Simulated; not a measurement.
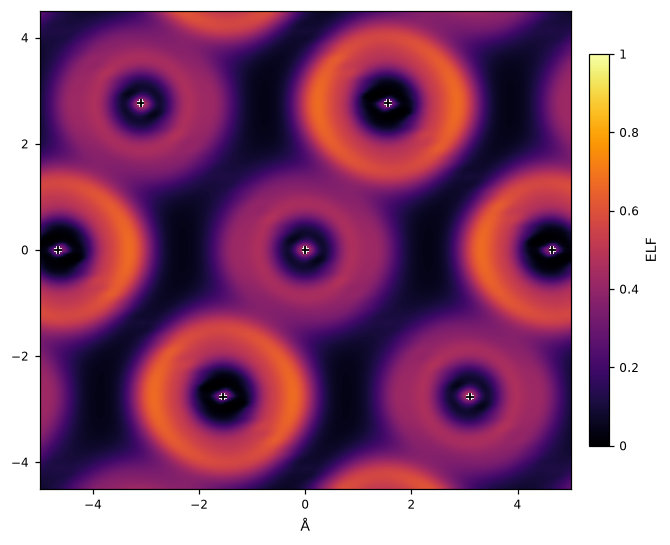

The electron localisation function on a plane through atoms (crosses mark nuclei in the plane).

These are results of an electronic-structure code, DFT PBEsol, scalar-relativistic, plane waves, PAW, not measurements.

Candidates:
A. BiTe, a = 4.79 Å, b = 4.79 Å, c = 9.31 Å, α = 90.00°, β = 90.00°, γ = 120.00°. Space group R-3m; a structure from a database of computed crystals, not necessarily the ambient phase; changed on purpose from its base cell (volume × 0.97, shape and atoms relaxed); computed without spin polarisation.
B. Pt, a = 2.73 Å, b = 2.73 Å, c = 4.71 Å, α = 90.00°, β = 90.00°, γ = 120.00°. Space group P6₃/mmc; a structure from a database of computed crystals, not necessarily the ambient phase.

Q: Which candidate gave the map?

A: Candidate A: BiTe on the (110) plane of the conventional cell, which holds Bi and Te. Bi–Te (3.17 Å): the ELF peaks at about 0.60 in the valence shell of Te, 1.2 Å from its nucleus, and drops to about 0.35 between the two atoms.

Timing: of two timed runs behind this (inputs of 2 atoms), the shorter took 19 s of wall time and the longer 54 s, on one thread of Arm Neoverse V2 or Intel Xeon Platinum 8488C (Sapphire Rapids). The hosts were shared with other jobs. The program was a development build.
